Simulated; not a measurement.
## Run report: KNbO$_{3}$, phonon calculation

KNbO$_{3}$ (5 atoms in the cell), computed with DFT, PBEsol, all-electron LAPW, no spin polarisation.

The structure derives from a Materials Project entry. Figures and captions count atoms from 1; the log counts them from 0 in places.

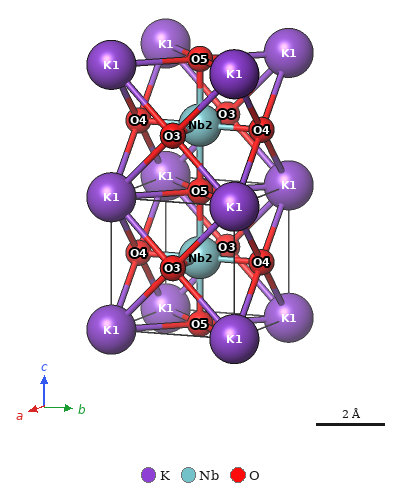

The structure (ball-and-stick view of the cell of the calculation, repeated 1 × 1 × 2, seen slightly off an axis; atoms are numbered from 1 in the order of the input).

Summary

| quantity | value |
| --- | --- |
| outcome | converged |
| space group (tolerance 0.01 Å) | Pm-3m (221) |
| electrons in bands (core shells apart) | 72 |
| free energy | −126382.4315 eV |
| Fermi energy | 8.888 eV |
| gap on the k-point mesh | 1.59 eV |
| largest force (length of the vector) | under 0.001 eV/Å |
| hardware | 2 threads of Arm Neoverse V1, 24 GiB of memory available, shared host |
| wall time | 85 s (CPU time 2.8 min) |
| peak memory | 0.54 GiB |

Notes

Settings chosen away from the usual ones: kpoints.mp_grid.grid = [5, 5, 5], scf.n_extra_bands = 1.

Input
```yaml
crystal:
  lattice:
    - [4.01288852504, 0.0, 0.0]
    - [0.0, 4.01288852504, 0.0]
    - [0.0, 0.0, 4.01288852504]
  atoms:
    - { symbol: K, position: [0.0, 0.0, 0.0] }
    - { symbol: Nb, position: [0.5, 0.5, 0.5] }
    - { symbol: O, position: [0.0, 0.5, 0.5] }
    - { symbol: O, position: [0.5, 0.0, 0.5] }
    - { symbol: O, position: [0.5, 0.5, 0.0] }
kpoints:
  mp_grid: { grid: [5, 5, 5] }
scf:
  occupations: { method: fixed }
  n_extra_bands: 1
hamiltonian:
  xc: pbesol
  pseudopotentials: { kind: all_electron, lapw: { basis_error: 0.001 } }
phonons:
  supercell: [1, 1, 1]
```

Command:
```bash
dft run input.yaml --threads 2 --pin off --max-ram 6144MiB --backend cpu --events-out ev --progress --plain --runs-dir out
```

Output
```
LAPW: plane waves up to 10.403 Å⁻¹, error target 1.0e-3 eV per atom; small_component_spin mean_spin; O in spheres of 0.904 Å, 8 of its electrons in bands, Dirac shells []; K in spheres of 1.043 Å, 17 of its electrons in bands, Dirac shells []; Nb in spheres of 1.043 Å, 31 of its electrons in bands, Dirac shells [] (how accurate: hamiltonian.pseudopotentials.lapw.basis_error, Limitations)
scf.n_extra_bands = 1 over 36 filled bands (N_el = 72.0): the run solves 37 bands
Engine: dft, aarch64-unknown-linux-gnu
Pseudopotentials: kind: all_electron
Pseudopotential: K, LAPW, valence charge 17, lapw/all_electron/scalar/gaussian/K, Koelling and Harmon's equation, gaussian nucleus
Pseudopotential: Nb, LAPW, valence charge 31, lapw/all_electron/scalar/gaussian/Nb, Koelling and Harmon's equation, gaussian nucleus
Pseudopotential: O, LAPW, valence charge 8, lapw/all_electron/scalar/gaussian/O, Koelling and Harmon's equation, gaussian nucleus
Functional definition: PBEsol
  exchange = pbesol_x
  correlation = pbesol_c
davidson cushion auto → on  (no smearing: the cushion is to keep the highest requested band from converging to the state above it; pin scf.eigensolver.cushion to override)
Crystal: 5 atoms, lattice volume = 64.621 Å³
Basis set: ecut = 412.30439452521966 eV, 1237 PW (Γ), exchange–correlation at level 2
Bands: 37, of which v1, the nominal top of the filled ones, is band 36 counted from 1 (35 counted from 0)
Symmetry: 48 space group operations
k-points: 10 of 125
Non-local potential: K, projectors of the file, none
Non-local potential: Nb, projectors of the file, none
Non-local potential: O, projectors of the file, none
Initial density: superposition of atomic densities (chi_scale 0.1, normalization cell, long waves kept (reshape's long-wave potential 0.00 eV rms))
Initial wavefunctions: plane waves of lowest kinetic energy (no species holds an atomic orbital)
Functional: x = pbesol(κ = 0.804, μ = 0.12345679012345678), c = pbesol(β = 0.046)
iter 1 solved again at ethr=2.82e-2 eV; its pass at ethr=1.00e-1 eV (dr2=2.03e1 eV) is discarded
SCF iter   1: F=—  HF=-126391.291382 eV  |F-HF|=—  |Δ(HF+E_count)|=         —  Δρ=1.57e-1  dr2=2.03e1  ethr=2.82e-2  ⟨swp⟩=2.0  Hψ=2455  notcnv=0
preconditioner: auto → Resta (q_TF=auto, 2.778 Å⁻¹)  ε∞=3.7  [insulator: Δε(μ)=6.618 eV  Ē_g=17.318 eV  n_scr=26 (ndim 8)  ℏωp=28.5 eV  f_vac=0.020  ε∞_Penn≈3.7]
iter 2 solved again at ethr=4.89e-4 eV; its pass at ethr=2.82e-2 eV (dr2=3.52e-1 eV) is discarded
SCF iter   2: F=—  HF=-126383.506986 eV  |F-HF|=—  |Δ(HF+E_count)|=    7.78e0  Δρ=3.53e-2  dr2=3.52e-1  ethr=4.89e-4  ⟨swp⟩=2.1  Hψ=1960  notcnv=0  defer=1
SCF iter   3: F=—  HF=-126382.657890 eV  |F-HF|=—  |Δ(HF+E_count)|=   8.49e-1  Δρ=3.59e-2  dr2=1.15e0  ethr=4.89e-4  ⟨swp⟩=3.2  Hψ=1296  notcnv=0
SCF iter   4: F=—  HF=-126382.715638 eV  |F-HF|=—  |Δ(HF+E_count)|=         —  Δρ=3.06e-2  dr2=9.15e-1  ethr=4.89e-4  ⟨swp⟩=3.1  Hψ=1266  notcnv=0
the basis was enlarged: its passes take 121.8 KiB over the memory plan, 2 of 2 planned eigensolver slots
SCF iter   5: F=—  HF=-126382.457625 eV  |F-HF|=—  |Δ(HF+E_count)|=   2.58e-1  Δρ=9.16e-3  dr2=7.68e-2  ethr=4.89e-4  ⟨swp⟩=3.0  Hψ=1085  notcnv=0
SCF iter   6: F=—  HF=-126382.431829 eV  |F-HF|=—  |Δ(HF+E_count)|=   2.58e-2  Δρ=8.12e-4  dr2=7.23e-4  ethr=1.07e-4  ⟨swp⟩=3.0  Hψ=1190  notcnv=0
SCF iter   7: F=—  HF=-126382.431760 eV  |F-HF|=—  |Δ(HF+E_count)|=   6.91e-5  Δρ=9.18e-4  dr2=8.63e-4  ethr=1.00e-6  ⟨swp⟩=2.9  Hψ=1207  notcnv=0
SCF iter   8: F=—  HF=-126382.431527 eV  |F-HF|=—  |Δ(HF+E_count)|=   2.33e-4  Δρ=1.84e-4  dr2=3.71e-5  ethr=1.00e-6  ⟨swp⟩=3.0  Hψ=1190  notcnv=0
SCF iter   9: F=—  HF=-126382.431518 eV  |F-HF|=—  |Δ(HF+E_count)|=   8.45e-6  Δρ=2.15e-5  dr2=4.64e-7  ethr=5.15e-8  ⟨swp⟩=3.0  Hψ=1199  notcnv=0
SCF iter  10: F=—  HF=-126382.431518 eV  |F-HF|=—  |Δ(HF+E_count)|=   9.66e-8  Δρ=6.58e-6  dr2=4.20e-8  ethr=6.45e-10  ⟨swp⟩=3.0  Hψ=1205  notcnv=0
SCF iter  11: F=—  HF=-126382.431518 eV  |F-HF|=—  |Δ(HF+E_count)|=   1.37e-8  Δρ=1.09e-6  dr2=5.80e-10  ethr=5.83e-11  ⟨swp⟩=3.0  Hψ=1199  notcnv=0
SCF iter  12: F=-126382.431518 eV  HF=-126382.431518 eV  |F-HF|=1.16e-10  |Δ(HF+E_count)|=  5.53e-10  Δρ=1.76e-7  dr2=1.88e-11  ethr=1.29e-11 (applied; sched 1.00e-12)  ⟨swp⟩=2.0  Hψ=1180  notcnv=0
SCF 1 converged in 12 iterations: F = -126382.431518 eV  dr2 = 1.88e-11
Symmetry: 8 space group operations
k-points: 18 of 125 (time reversal used)
Initial density: handed on by an earlier stage of this run
Initial wavefunctions: plane waves of lowest kinetic energy (no species holds an atomic orbital; no wavefunctions were taken with the density)
iter 1 solved again at ethr=1.54e-7 eV; its pass at ethr=1.00e-1 eV (dr2=1.11e-4 eV) is discarded
SCF iter   1: F=—  HF=-126382.431353 eV  |F-HF|=—  |Δ(HF+E_count)|=         —  Δρ=1.09e-4  dr2=1.53e-5  ethr=1.54e-7  ⟨swp⟩=5.6  Hψ=5813  notcnv=0
preconditioner: auto → Resta (q_TF=auto, 2.778 Å⁻¹)  ε∞=6.3  [insulator: Δε(μ)=1.592 eV  Ē_g=11.334 eV  n_scr=26 (ndim 8)  ℏωp=26.1 eV  f_vac=0.078  ε∞_Penn≈6.3]
SCF iter   2: F=—  HF=-126382.431349 eV  |F-HF|=—  |Δ(HF+E_count)|=   3.44e-6  Δρ=6.11e-5  dr2=5.46e-6  ethr=2.12e-8  ⟨swp⟩=2.8  Hψ=2141  notcnv=0  defer=1
iter 3 solved again at ethr=4.26e-10 eV; its pass at ethr=7.58e-9 eV (dr2=3.06e-7 eV) is discarded
SCF iter   3: F=—  HF=-126382.431347 eV  |F-HF|=—  |Δ(HF+E_count)|=   1.80e-6  Δρ=1.45e-5  dr2=3.07e-7  ethr=4.26e-10  ⟨swp⟩=2.1  Hψ=3781  notcnv=0  defer=1
SCF iter   4: F=—  HF=-126382.431347 eV  |F-HF|=—  |Δ(HF+E_count)|=   1.80e-8  Δρ=1.13e-5  dr2=1.06e-7  ethr=4.26e-10  ⟨swp⟩=3.1  Hψ=2305  notcnv=0  defer=1
SCF iter   5: F=—  HF=-126382.431347 eV  |F-HF|=—  |Δ(HF+E_count)|=   5.21e-8  Δρ=3.78e-6  dr2=1.00e-8  ethr=1.47e-10  ⟨swp⟩=3.0  Hψ=2274  notcnv=0
SCF iter   6: F=—  HF=-126382.431347 eV  |F-HF|=—  |Δ(HF+E_count)|=   2.72e-9  Δρ=1.36e-6  dr2=1.30e-9  ethr=1.39e-11  ⟨swp⟩=3.0  Hψ=2186  notcnv=0
SCF iter   7: F=-126382.431347 eV  HF=-126382.431347 eV  |F-HF|=7.28e-11  |Δ(HF+E_count)|=   1.50e-9  Δρ=2.98e-7  dr2=5.90e-11  ethr=1.29e-11 (applied; sched 1.81e-12)  ⟨swp⟩=2.0  Hψ=2124  notcnv=0
SCF 2 converged in 7 iterations: F = -126382.431347 eV  dr2 = 5.90e-11
iter 1 solved again at ethr=3.10e-7 eV; its pass at ethr=1.00e-1 eV (dr2=2.23e-4 eV) is discarded
SCF iter   1: F=—  HF=-126382.431790 eV  |F-HF|=—  |Δ(HF+E_count)|=         —  Δρ=6.16e-4  dr2=1.44e-4  ethr=3.10e-7  ⟨swp⟩=5.5  Hψ=5698  notcnv=0
SCF iter   2: F=—  HF=-126382.431760 eV  |F-HF|=—  |Δ(HF+E_count)|=   2.92e-5  Δρ=3.38e-4  dr2=4.47e-5  ethr=2.00e-7  ⟨swp⟩=2.4  Hψ=2140  notcnv=0
iter 3 solved again at ethr=4.24e-9 eV; its pass at ethr=6.21e-8 eV (dr2=3.05e-6 eV) is discarded
SCF iter   3: F=—  HF=-126382.431761 eV  |F-HF|=—  |Δ(HF+E_count)|=   9.18e-7  Δρ=7.96e-5  dr2=3.06e-6  ethr=4.24e-9  ⟨swp⟩=2.0  Hψ=3682  notcnv=0
SCF iter   4: F=—  HF=-126382.431762 eV  |F-HF|=—  |Δ(HF+E_count)|=   1.19e-6  Δρ=5.47e-5  dr2=2.14e-6  ethr=4.24e-9  ⟨swp⟩=3.0  Hψ=2297  notcnv=0
SCF iter   5: F=—  HF=-126382.431762 eV  |F-HF|=—  |Δ(HF+E_count)|=   8.72e-7  Δρ=8.57e-6  dr2=3.00e-8  ethr=2.98e-9  ⟨swp⟩=3.0  Hψ=2231  notcnv=0
SCF iter   6: F=—  HF=-126382.431762 eV  |F-HF|=—  |Δ(HF+E_count)|=   2.95e-8  Δρ=2.79e-6  dr2=2.95e-9  ethr=4.17e-11  ⟨swp⟩=3.0  Hψ=2230  notcnv=0
SCF iter   7: F=-126382.431762 eV  HF=-126382.431762 eV  |F-HF|=3.64e-10  |Δ(HF+E_count)|=   4.96e-9  Δρ=6.23e-7  dr2=2.92e-10  ethr=1.34e-11 (applied; sched 4.09e-12)  ⟨swp⟩=2.8  Hψ=2152  notcnv=0
SCF 3 converged in 7 iterations: F = -126382.431762 eV  dr2 = 2.92e-10
Symmetry: 2 space group operations
k-points: 39 of 125 (time reversal used)
iter 1 solved again at ethr=5.79e-7 eV; its pass at ethr=1.00e-1 eV (dr2=4.17e-4 eV) is discarded
SCF iter   1: F=—  HF=-126382.431413 eV  |F-HF|=—  |Δ(HF+E_count)|=         —  Δρ=5.94e-4  dr2=3.32e-4  ethr=5.79e-7  ⟨swp⟩=4.8  Hψ=12059  notcnv=0
SCF iter   2: F=—  HF=-126382.431325 eV  |F-HF|=—  |Δ(HF+E_count)|=   8.76e-5  Δρ=3.47e-4  dr2=1.16e-4  ethr=4.61e-7  ⟨swp⟩=2.7  Hψ=4653  notcnv=0  defer=1
iter 3 solved again at ethr=4.87e-9 eV; its pass at ethr=1.60e-7 eV (dr2=3.50e-6 eV) is discarded
SCF iter   3: F=—  HF=-126382.431289 eV  |F-HF|=—  |Δ(HF+E_count)|=   3.64e-5  Δρ=6.13e-5  dr2=3.51e-6  ethr=4.87e-9  ⟨swp⟩=2.0  Hψ=8094  notcnv=0
SCF iter   4: F=—  HF=-126382.431289 eV  |F-HF|=—  |Δ(HF+E_count)|=   5.12e-7  Δρ=4.06e-5  dr2=1.33e-6  ethr=4.87e-9  ⟨swp⟩=3.0  Hψ=4920  notcnv=0
SCF iter   5: F=—  HF=-126382.431289 eV  |F-HF|=—  |Δ(HF+E_count)|=   6.42e-7  Δρ=1.29e-5  dr2=1.22e-7  ethr=1.84e-9  ⟨swp⟩=3.0  Hψ=4859  notcnv=0
SCF iter   6: F=—  HF=-126382.431289 eV  |F-HF|=—  |Δ(HF+E_count)|=   4.77e-8  Δρ=3.56e-6  dr2=1.01e-8  ethr=1.69e-10  ⟨swp⟩=3.0  Hψ=4841  notcnv=0
SCF iter   7: F=-126382.431289 eV  HF=-126382.431289 eV  |F-HF|=3.35e-10  |Δ(HF+E_count)|=   6.18e-9  Δρ=9.42e-7  dr2=6.30e-10  ethr=1.42e-11 (applied; sched 1.40e-11)  ⟨swp⟩=3.0  Hψ=4960  notcnv=0
SCF 4 converged in 7 iterations: F = -126382.431289 eV  dr2 = 6.30e-10
SCF converged after 12 iterations
Free energy (F): -126382.431518 eV
Harris-Foulkes:  -126382.431518 eV  (|F-HF|=1.16e-10)
Internal energy: -126382.431518 eV  (E = F + TS)
E sigma→0 (E₀):  -126382.431518 eV
Fermi energy:    8.888108 eV
--- Per-component energies (eV) ---
  E_band       = -10099.028843
  E_kinetic    = 130059.914580
  E_xc         = -4746.948399
  E_electrostatic = -251695.397699  (all electrons and nuclei)
  E_smearing   = -0.000000  (= −TS)
  E_closure    = 0.000000  (closes the sum)
  E_atoms      = -126341.828036  (free atoms, spherical and without spin; not in F)
  Σ components = -126382.431518   (vs F -126382.431518, Δ=0.00e0)
  Basis errors (estimates in eV, not in F): energy 4.7e-4 per atom: plane waves 4.4e-4 (2.5e-4 summed), levels above the bands 0.0e0, relativity 6.5e-8, radial functions 2.9e-5, core shells 3.5e-12; eigenvalues (radial functions only) 2.5e-6; not estimated: angular momenta, meshes, grids; target (lapw.basis_error) 1.0e-3; muffin-tin radii O 0.904 Å, K 1.043 Å, Nb 1.043 Å
--- Forces (eV/Å), atoms counted from 1 ---
  atom   1  K     -0.00000000     0.00000000     0.00000000
  atom   2  Nb     0.00000000    -0.00000000     0.00000000
  atom   3  O      0.00000000     0.00000000     0.00000000
  atom   4  O      0.00000000    -0.00000000     0.00000000
  atom   5  O      0.00000000     0.00000000    -0.00000000
  max |Σ_I F_I| component: 1.17e-28 eV/Å
--- Band table (eV; the first three rows and the last of 10) ---
  k-point 0: bands = ["-493.2808", "-493.2808", "-493.2808", "-426.0299", "-335.4821", "-334.1672", "-334.1672", "-334.1672", "-262.5073", "-262.5073", "-262.5073", "-184.0524", "-184.0524", "-184.0524", "-184.0401", "-184.0401", "-45.7985", "-21.9084", "-21.9084", "-21.9084", "-18.1313", "-8.0724", "-7.6252", "-7.6252", "-1.7492", "-1.7492", "-1.7492", "6.7462", "6.7462", "6.7462", "7.9331", "7.9331", "7.9331", "8.3419", "8.3419", "8.3419", "10.4799"]
  k-point 1: bands = ["-493.2808", "-493.2808", "-493.2808", "-426.0299", "-335.4821", "-334.1672", "-334.1672", "-334.1672", "-262.5073", "-262.5073", "-262.5073", "-184.0524", "-184.0524", "-184.0524", "-184.0401", "-184.0401", "-45.7978", "-21.9555", "-21.9068", "-21.9068", "-18.1216", "-8.0177", "-7.6174", "-7.3753", "-1.7367", "-1.7367", "-1.7021", "5.8238", "6.6741", "6.6741", "7.3924", "7.3924", "7.5227", "7.7686", "8.2199", "8.2199", "10.5195"]
  k-point 2: bands = ["-493.2808", "-493.2808", "-493.2808", "-426.0299", "-335.4821", "-334.1672", "-334.1672", "-334.1672", "-262.5073", "-262.5073", "-262.5073", "-184.0524", "-184.0524", "-184.0524", "-184.0401", "-184.0401", "-45.7965", "-22.0302", "-21.9042", "-21.9042", "-18.1062", "-8.0363", "-7.6046", "-6.7938", "-1.7165", "-1.7165", "-1.6248", "4.1696", "6.4789", "6.4789", "6.8804", "6.8804", "6.9539", "7.5222", "8.1526", "8.1526", "10.5855"]
  k-point 9: bands = ["-493.2808", "-493.2808", "-493.2808", "-426.0299", "-335.4821", "-334.1672", "-334.1672", "-334.1672", "-262.5073", "-262.5073", "-262.5073", "-184.0524", "-184.0524", "-184.0524", "-184.0401", "-184.0401", "-45.7925", "-22.0189", "-22.0184", "-22.0184", "-18.0819", "-6.8412", "-6.7671", "-6.7671", "-1.9540", "-1.9540", "-1.8805", "3.9672", "3.9672", "4.7390", "5.1067", "5.2422", "5.2422", "8.7958", "8.7958", "8.8881", "13.9379"]
--- Phonons: 3 displaced members + reference (amplitude 0.01 Å, Σ member SCF iterations 21) ---
  symmetry images taken by strict's conditions (phonons.symmetry_images: auto; settled by no image being taken that strict refuses)
  ASR residual: 1.991e-2 → 0.000e0 eV/Å²; symmetrization residual: 1.346e-2 eV/Å²
  largest component of a force at the reference: 1.0e-28 eV/Å
  ASR residual per site (eV/Å²): 3.95e-4 1.99e-2 1.41e-2 1.41e-2 1.41e-2
  Γ frequencies (cm⁻¹): -244.54 -244.54 -244.54 0.00 0.00 0.00 174.21 174.21 174.21 239.11 239.11 239.11 464.54 464.54 464.54
  density of states and harmonic sums: on the 15×15×15 q-mesh, interpolated from the force constants of a 1×1×1 supercell (no non-analytic term)
  largest difference from the sums on the solved wave vectors: F 4.28e-1 eV, S 6.85e-4 and C_V 2.65e-4 eV/K
  zero-point energy: 0.180976 eV/cell   skipped modes (ω ≤ 0): 363, of them read as no rigid motion or as one in doubt: 360 (3.000e0 modes/cell left out, lowest -244.54 cm⁻¹)   left out of the sums: 2.00e-1 of the cell's modes: C_V's classical limit lies that fraction below 3 k_B per atom; for a crystal, a wire or a layer, F and S can be off by more, and a phonons.interpolated_qmesh denser along its periods is the remedy for the sampling
```

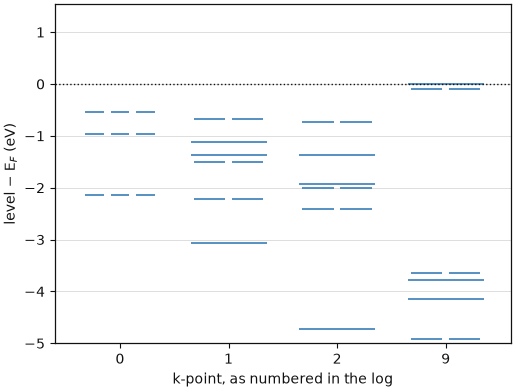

Kohn–Sham levels near the Fermi level (dotted) at the few k-points that the log prints; levels within 0.02 eV of each other stand side by side. Among these points the highest filled and lowest empty levels are 1.59 eV apart, which is the gap on the mesh.
